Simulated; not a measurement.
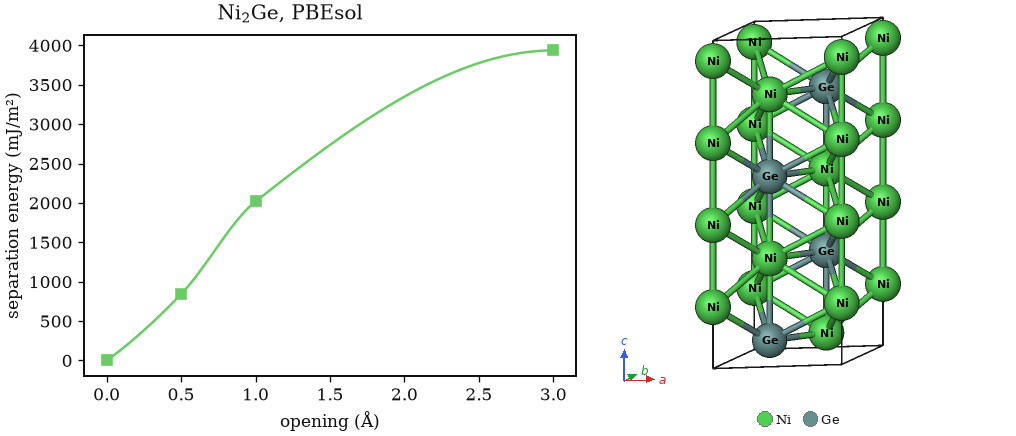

The figure shows the separation energy against opening for Ni₂Ge, space group P6_3/mmc (No. 194). The cell is drawn beside the plot.

The given structure:
```xyz
12
Lattice="-3.9720 0.0000 0.0000 -1.9860 -3.4398 0.0000 0.0000 0.0000 10.0281" Properties=species:S:1:pos:R:3 pbc="T T T"
Ni   -3.9720   -2.2932    0.6268
Ni   -3.9720   -2.2932    5.6408
Ni   -1.9860   -1.1466    3.1338
Ni   -1.9860   -1.1466    8.1478
Ni    0.0000    0.0000    9.4014
Ni    0.0000    0.0000    4.3873
Ni    0.0000    0.0000    1.8803
Ni    0.0000    0.0000    6.8943
Ge   -3.9720   -2.2932    3.1338
Ge   -3.9720   -2.2932    8.1478
Ge   -1.9860   -1.1466    0.6268
Ge   -1.9860   -1.1466    5.6408
```

Calculation: rigid opening of a crystal across a plane by lengthening cell vector c along the normal, one cut a cell, unrelaxed, by plane-wave density functional theory with PAW datasets, free energies less that of the undisturbed cell; scalar-relativistic. Level: PBEsol, no spin polarisation.

- wave cutoff: 420 eV
- k mesh: 14×14×5
- occupations: Gaussian
- smearing width: 0.15 eV
- k shift: (0, 0, 0) (mesh steps)
- start: relaxed
- height of the cut: 0 (fraction of cell vector c)

From this curve and the settings, what does the calculation give for the traction at the same points?

The traction goes from 0.00 GPa at opening 0.0 Å to 2.24 GPa at 3.0 Å, not monotonically, with a high of 24.32 GPa at 0.5 Å.

```
opening (Å)  traction (GPa)
        0.0            0.00
        0.5           24.32
        1.0           21.22
        3.0            2.24
```

Limits of the calculation: no spin polarisation, a magnetic state may lie lower.

Cost: 3 of the runs behind this (PBEsol single point; inputs of 12 atoms) took 33 s to 2.4 min of wall time each, on 2 threads of Arm Neoverse V2. Launch command: `dft run input.yaml --threads 2 --pin off --max-ram 5120MiB --backend cpu --events-out ev --progress --plain --runs-dir out`. The hosts were shared, and the program was a development build.
